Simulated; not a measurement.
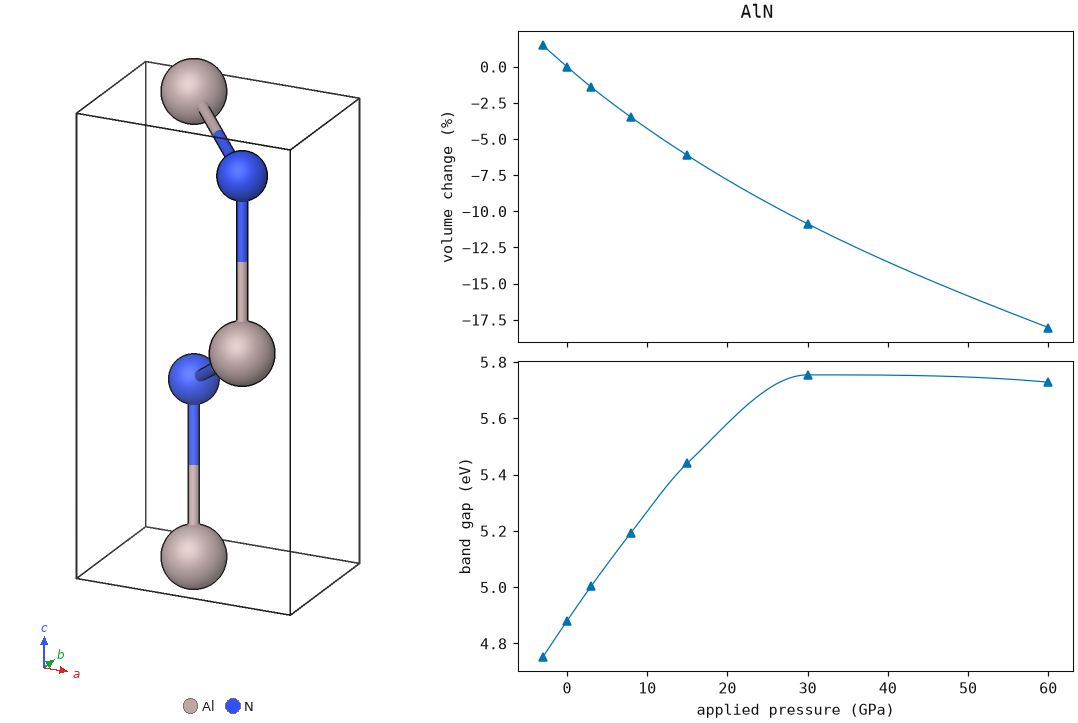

The figure shows the volume change and band gap against applied pressure for AlN, space group P6_3mc (No. 186). The conventional cell is drawn beside the plot.

Cell as given: a = 3.107 Å, b = 3.107 Å, c = 4.979 Å, α = 90.00°, β = 90.00°, γ = 120.00°; 4 atoms.

Computed with an electronic-structure code: volume, enthalpy and cell of a crystal along a series of hydrostatic pressures at zero temperature, keeping its symmetry; changes are against the given cell; the k mesh follows the cell and the gap; plane waves with PAW datasets, Γ-centred k mesh. Level: r2SCAN, no spin polarisation.

- wave cutoff: 500 eV
- occupations: Gaussian
- k mesh at zero pressure: 12×12×6
- smearing width at zero pressure: 0.02 eV

Q: How does the volume change vary with applied pressure?

A: It falls from 1.47 % at applied pressure −3 GPa to −18.04 % at 60 GPa.

Q: Does the gap close anywhere in the range?

A: It stays open and runs from 4.752 eV at applied pressure −3 GPa to 5.728 eV at 60 GPa, with its largest value, 5.754 eV, at 30 GPa.

Note: far from the equilibrium volume.

Timing: 7 timed runs behind this (inputs of 4 atoms) needed 28 to 43 s of wall time each (median 31 s), on one thread of Arm Neoverse V1 or Arm Neoverse V2. For example: r2SCAN cell relaxation, 33 s. The hosts were shared, so the times are rough. The program was a development build.
